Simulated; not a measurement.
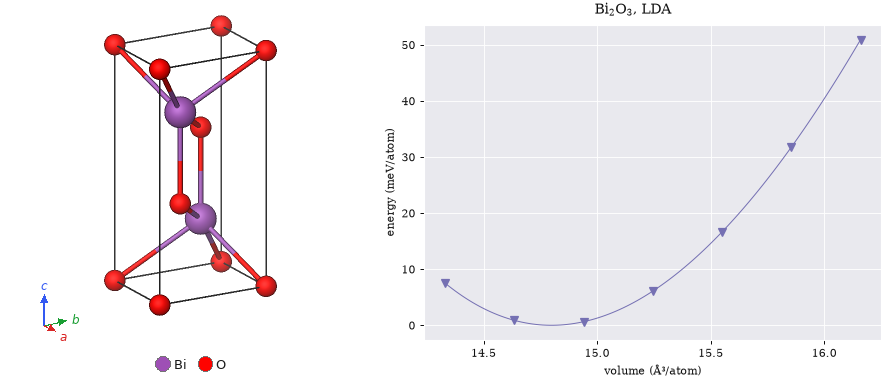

The picture above shows the energy against volume for Bi₂O₃, space group P-3m1 (No. 164). The conventional cell is drawn beside the plot.

The given structure:
```
CELL_PARAMETERS angstrom
3.85352 0.00000 0.00000
-1.92676 3.33725 0.00000
0.00000 0.00000 5.92726
ATOMIC_POSITIONS crystal
Bi 0.33333 0.66667 0.24352
Bi 0.66667 0.33333 0.75648
O 0.00000 0.00000 0.00000
O 0.33333 0.66667 0.63152
O 0.66667 0.33333 0.36848
```

Computed with an electronic-structure code: all-electron LAPW DFT, no spin polarisation; energies at scaled volumes of the given cell, shape and fractions fixed, counted from the fit's minimum, third-order Birch-Murnaghan fit. Level: LDA.

```
         setting                                   value
          k mesh                                   8×8×5
     occupations                             Fermi–Dirac
  smearing width                                 0.05 eV
      potentials  all electron LAPW, scalar relativistic
program settings               basis error eV/atom 0.002
```

This calculation gives: equilibrium volume 14.80 Å³/atom and bulk modulus 153 GPa.

Now the level changes from LDA to PBEsol. Predict the effect.

The equilibrium volume rises from 14.80 to 15.18 Å³/atom (+2.6 %) and the bulk modulus falls from 153 to 142 GPa (−7.2 %).

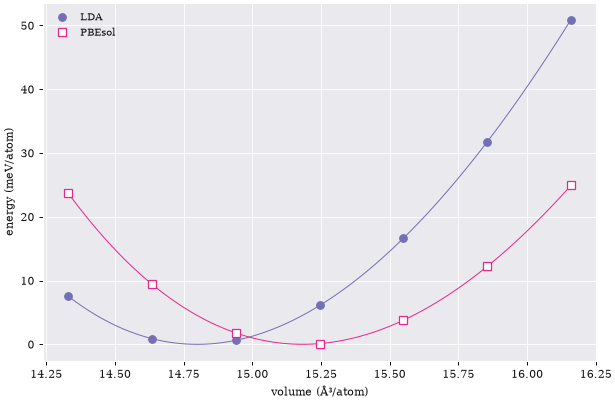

The two results together.

For both, limits of the calculation: spin-orbit coupling left out, heavy elements; the atomic fractions, and in a volume scan the shape, are frozen while scaling, which makes layered, chain and framework solids too stiff.

V0 and the bulk modulus come from third-order Birch–Murnaghan fits.

Wall time of the runs with 5 atoms in the input: LDA equation of state, 2 min; PBEsol equation of state, 2 min. They ran on 4 threads of Arm Neoverse V1. The times give a sense of scale, and aren't a controlled comparison. The hosts were shared with other jobs. The program was a development build.
